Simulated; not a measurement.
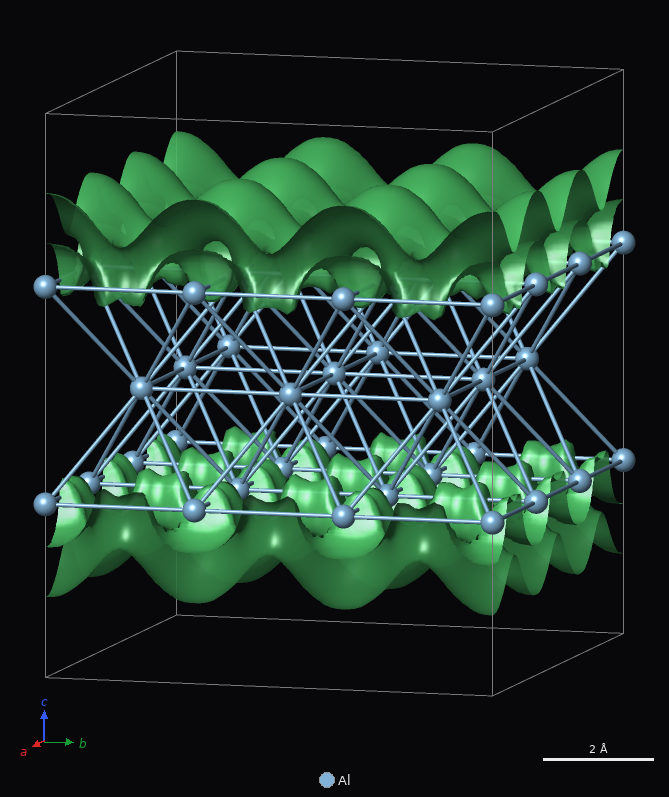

Figure. Al (slab). Isosurface of the ELF at 0.7 (green), seen slightly off an axis. Core shells and regions of very low density are left out. Sticks mark near contacts.

Computed without spin polarisation.

Level of theory: DFT PBEsol, scalar-relativistic, plane waves, PAW.

Question: What do the ELF domains correspond to?

Answer: At this value the surface marks out sheets that run through the cell in two directions, counted in one cell of 27 atoms. Counts are for one cell; the picture repeats the cell along the surface. There are no localised bonds or lone pairs at this value.

Values along some short contacts:
Al–Al (2.84 Å): the ELF peaks at about 0.60 between the atoms.

The PBEsol relaxation behind this (27 atoms in its input) took 19 s (wall time) on 4 threads of Intel Xeon Platinum 8488C (Sapphire Rapids), with a peak memory of 2 GiB. The host was shared with other jobs. The program was a development build.
